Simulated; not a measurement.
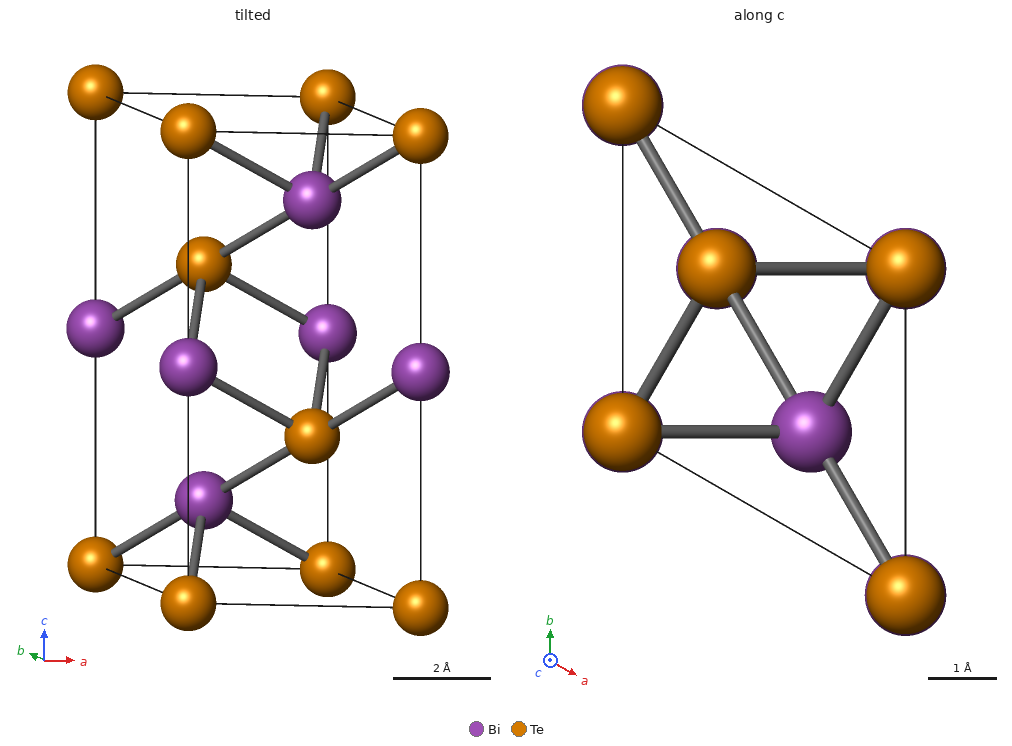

Ball-and-stick representation of a periodic structure, projected slightly off an axis and along the c axis. The conventional unit cell is outlined; an atom on or near a face, edge or corner is repeated at each equivalent position.

- It has the composition BiTe.
- The symmetry is that of R-3m (No. 166), on a rhombohedral (trigonal R) lattice.
- Counting shared atoms by their share gives 3 Bi, 3 Te, or 6 atoms.
- Bi is coordinated by six Te in a distorted octahedral arrangement at about 3.3 Å. Each Te atom is coordinated by six Bi in a distorted octahedral arrangement at about 3.3 Å.
- The bonds build a three-dimensional framework.

The starting point was a structure listed in the Materials Project. Earlier steps of the study may have refined or changed the cell and positions. A calculation with the program used it as input.

Timing: the PBEsol single point behind this (2 atoms in its input) took 4.9 s of wall time on one thread (processor not recorded). The program was a development build.
